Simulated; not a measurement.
Given this structure:

```yaml
crystal:
  lattice:
    - [4.53464, 0.00000, 0.00000]
    - [0.00000, 4.53464, 0.00000]
    - [0.00000, 0.00000, 4.39238]
  atoms:
    - { symbol: Al, position: [0.00000, 0.00000, 0.00000] }
    - { symbol: Ga, position: [0.50000, 0.50000, 0.00000] }
    - { symbol: Ga, position: [0.50000, 0.00000, 0.50000] }
    - { symbol: Ga, position: [0.00000, 0.50000, 0.50000] }
    - { symbol: N, position: [0.75489, 0.75489, 0.24471] }
    - { symbol: N, position: [0.75489, 0.24511, 0.75529] }
    - { symbol: N, position: [0.24511, 0.75489, 0.75529] }
    - { symbol: N, position: [0.24511, 0.24511, 0.24471] }
```

What would you see if this were drawn?

Formula: AlGa$_{3}$N$_{4}$. It is primitive tetragonal, space group P-42m (No. 111). Content of the cell: 1 Al, 3 Ga, 4 N (Z = 1). Al bonds to four N in a tetrahedral arrangement at 1.90 Å. Ga is linked to four N in a tetrahedral arrangement at 1.96 Å. The N atoms are each bonded to three Ga and one Al in a tetrahedral arrangement (1.96 Å to Ga, 1.90 Å to Al). The bonds build a three-dimensional framework.

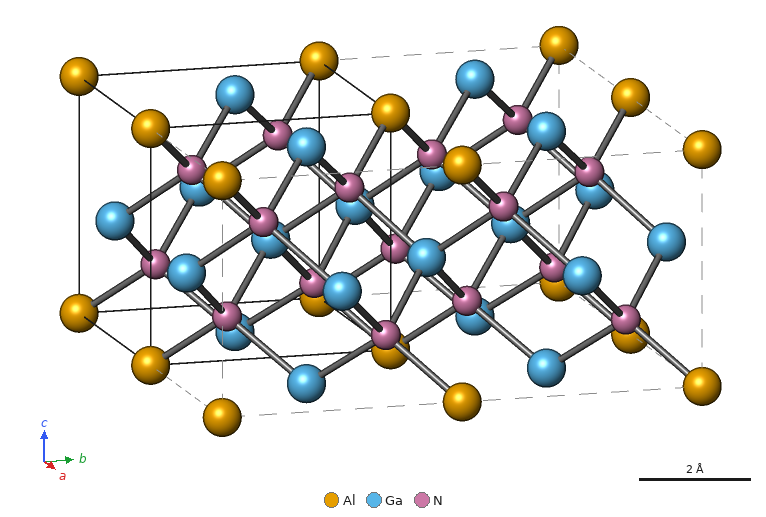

A ball-and-stick rendering, viewed slightly off an axis. A block of 2×2×1 cells is shown, with one conventional unit cell in solid outline.

The model was built from a structure listed in the Materials Project. Later steps of the study changed the cell or its atoms. An electronic-structure calculation with the program was run on it.

Run time: the run behind this (8 atoms in its input, 2 SCF iterations) took 19 s on 2 threads of Arm Neoverse V2, with a peak memory of 0.38 GiB. Launch command: `dft run input.yaml --threads 2 --pin off --max-ram 5120MiB --backend cpu --events-out ev --progress --plain --runs-dir out`. The host was shared, so the time is rough. The program was a development build.
